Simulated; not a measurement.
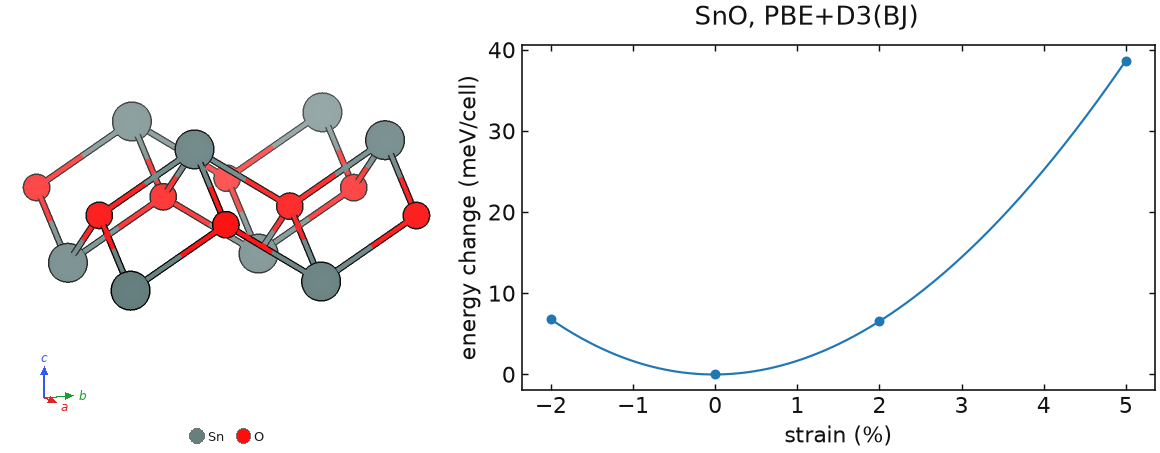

Calculation: a free-standing sheet under strain in its plane, atoms relaxed at each strain, energy counts from the given unstrained cell, the sheet is isolated along c, plane waves with PAW datasets, Γ-centred k mesh. Level: PBE with D3(BJ), no spin polarisation.

wave cutoff 420 eV; k mesh 6×6×1; occupations Gaussian; smearing width 0.02 eV; boundary isolated; strain kind along y.

The given structure:
```yaml
crystal:
  lattice:
    - [3.82060, 0.00000, 0.00000]
    - [0.00000, 3.82060, 0.00000]
    - [0.00000, 0.00000, 30.63490]
  atoms:
    - { symbol: Sn, position: [0.75000, 0.25000, 0.46142] }
    - { symbol: O, position: [0.25000, 0.25000, 0.50000] }
    - { symbol: O, position: [0.75000, 0.75000, 0.50000] }
    - { symbol: Sn, position: [0.25000, 0.75000, 0.53858] }
```

**Figure.** Energy change against strain for SnO (a slab or sheet, periodic in two directions). The slab (repeated in the plane, vacuum cut away) is drawn beside the plot.

The energy rises on both sides of the starting structure, which is therefore the lowest of these points. The energy change is 6.80 meV/cell at strain −2 % and 38.69 meV/cell at 5 %; the lowest computed point is at strain 0 % (0.00 meV/cell), and no other minimum shows among the points.

Limits of the calculation: structure snapped to symmetry; xc potential rough in thin density.

One of the inputs:
```
crystal:
  lattice:
    - [3.820559223, -1.47167e-05, 0.0]
    - [1.45033e-05, 3.8969704075, 0.0]
    - [0.0, 0.0, 30.6349243709]
  atoms:
    - { symbol: Sn, position: [0.7499972411, 0.2500027589, 0.4614157248] }
    - { symbol: O, position: [0.2499972411, 0.2500027589, 0.5] }
    - { symbol: O, position: [0.7499972411, 0.7500027589, 0.5] }
    - { symbol: Sn, position: [0.2499972411, 0.7500027589, 0.5385842752] }
  periodic: [true, true, false]
basis:
  ecutwfc: 420
kpoints:
  mp_grid: { grid: [6, 6, 1] }
  band_path:
    path:
      - [0, 0, 0]
      - [0.5, 0, 0]
      - [0.5, 0.5, 0]
      - [0, 0.5, 0]
      - [0, 0, 0]
      - [0.5, 0.5, 0]
    npoints: 8
hamiltonian:
  xc: pbe
  dispersion: d3bj
scf:
  occupations: { method: gaussian, width: 0.02 }
output:
  forces: true
  stress: true
  eigenvalues: true
  write_density: true
  write_potential: true
  elf: true
  volumetric_format: npy
relax:
  adjacent_minimum: "off"
  f_tol: 0.01
  max_steps: 40
```

Command:
```bash
dft run input.yaml --threads 2 --pin off --max-ram 5120MiB --backend cpu --events-out ev --progress --plain --runs-dir out
```

Wall-clock times with 4 atoms in the input: PBE+D3(BJ) relaxation (3 runs), 19 to 21 s each; PBE+D3(BJ) cell relaxation, 27 s. They ran on 2 threads of Intel Xeon 6975P-C (Granite Rapids). The times give a sense of scale, and aren't a controlled comparison. The hosts were shared with other jobs. The program was a development build.
